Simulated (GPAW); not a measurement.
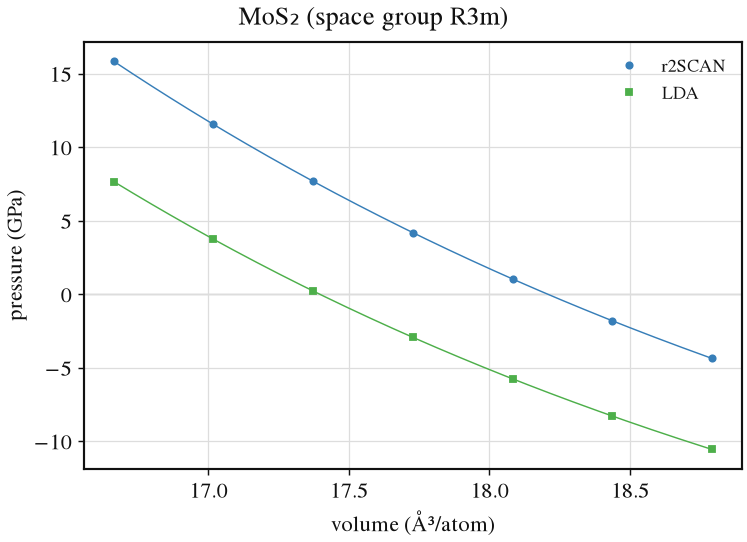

Plotted: pressure against volume, with one curve for each functional, for MoS₂ (space group R3m).

Computed with GPAW 26.7.0: PAW DFT in plane waves, on a grid or in atomic orbitals, no spin polarisation; energies at scaled volumes of the given cell, shape and fractions fixed, counted from the fit's minimum, third-order Birch-Murnaghan fit. All runs: no spin polarisation.

```csv
setting,value
k mesh,7×7×7
occupations,Fermi–Dirac
smearing width,0.05 eV
potentials,GPAW PAW data sets (gpaw data 1.2.1)
wave cutoff,600 eV
```

Question: Order the curves by fitted equilibrium volume, smallest first.

Answer: LDA 17.409, r2SCAN 18.220 Å³/atom.

Question: Order the curves by fitted bulk modulus, smallest first.

Answer: r2SCAN 147.8, LDA 161.6 GPa.

Note: the atomic fractions, and in a volume scan the shape, are frozen while scaling, which makes layered, chain and framework solids too stiff.

The computed values:

r2SCAN:
| volume (Å³/atom) | pressure (GPa) |
| --- | --- |
| 16.66 | 15.83 |
| 17.02 | 11.54 |
| 17.37 | 7.67 |
| 17.73 | 4.18 |
| 18.08 | 1.03 |
| 18.44 | −1.81 |
| 18.79 | −4.37 |

LDA:
| volume (Å³/atom) | pressure (GPa) |
| --- | --- |
| 16.66 | 7.65 |
| 17.02 | 3.73 |
| 17.37 | 0.21 |
| 17.73 | −2.94 |
| 18.08 | −5.76 |
| 18.44 | −8.29 |
| 18.79 | −10.56 |

Wall-clock times with 3 atoms in the input: LDA equation of state, 99 s on 4 MPI ranks of Intel Xeon 6975P-C (Granite Rapids); r2SCAN equation of state, 11 min on 4 MPI ranks of Arm Neoverse V2. Each time covers all that its run computed. The hosts were shared with other jobs, which can slow a run.
